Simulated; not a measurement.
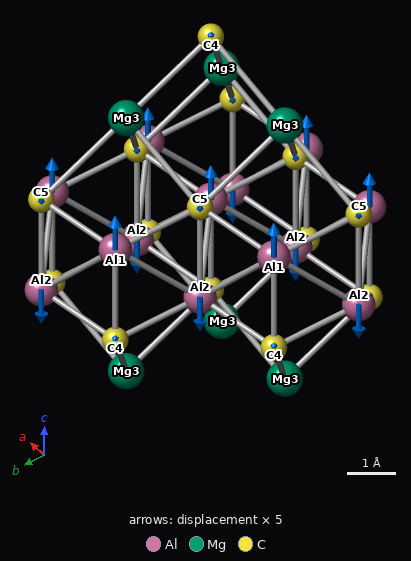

This is a relaxation of a crystal of MgAl$_{2}$C$_{2}$ (set up in P-3m1). The starting structure is drawn; blue arrows show the displacements (the part carried along by the change of the cell is left out), 5 times their true length.

Style: ball-and-stick. Shown: the atoms within 4.2 Å of the atom that moves most (axes of the cell of the calculation), from a free direction.

The run lets cell and atoms move.

Method: Kohn-Sham DFT of a periodic cell, PBEsol, built-in PAW.

Input
```yaml
crystal:
  lattice:
    - [3.377, 0.0, 0.0]
    - [-1.6885, 2.9245677886, 0.0]
    - [0.0, 0.0, 5.817]
  atoms:
    - { symbol: Al, position: [0.6666666667, 0.3333333333, 0.6227] }
    - { symbol: Al, position: [0.3333333333, 0.6666666667, 0.3773] }
    - { symbol: Mg, position: [0.0, 0.0, 0.0] }
    - { symbol: C, position: [0.6666666667, 0.3333333333, 0.2654] }
    - { symbol: C, position: [0.3333333333, 0.6666666667, 0.7346] }
hamiltonian:
  xc: pbesol
  pseudopotentials: { kind: paw }
kpoints:
  mp_grid: { grid: [7, 7, 4] }
scf:
  occupations: { method: fermi_dirac, width: 0.05 }
output:
  forces: true
  stress: true
  eigenvalues: true
relax:
  f_tol: 0.01
  max_steps: 40
  cell: { stress_tol: 0.05 }
```

Command:
```bash
dft run input.yaml --threads 2 --pin off --max-ram 5632MiB --backend cpu --events-out ev --progress --plain --runs-dir out
```

Question: Which element moves most?

Answer: Aluminium: up to 0.16 Å, against 0.02 Å for carbon.

Question: Describe the change and its energy.

Answer: Over 5 accepted moves (6 points after the start) the energy falls by 0.487 eV per cell of the calculation. The largest force component goes from 3 to 0.0011 eV/Å. The pressure goes from 0.59 to −0.02 GPa. At 1 point the geometry stayed and the basis and grid were re-selected for the new cell (energy shift of 0.5 meV per cell of the calculation at most each time). The largest moves relative to the cell, 0.16 Å, are those of Al1 and Al2. Al1 goes along +c. Largest moves by element: Al 0.16 Å, C 0.02 Å. Mg stays in place. The drawn cell changes as follows: a = b 3.377 → 3.376 Å (0.0 %), c 5.817 → 5.774 Å (−0.7 %); the volume changes by −0.8 %. Some distances before and after: Al1–Al2 2.416 → 2.608 Å, Al1–C4 2.078 → 2.198 Å, Al1–C5 2.055 → 2.004 Å, Mg3–C4 2.487 → 2.493 Å. The space group stays P-3m1 (No. 164).

The PBEsol cell relaxation behind this (5 atoms in its input) took 7.3 s (wall time) on 2 threads of Arm Neoverse V1, with a peak memory of 0.33 GiB. The host was shared, so the time is rough. The program was a development build.
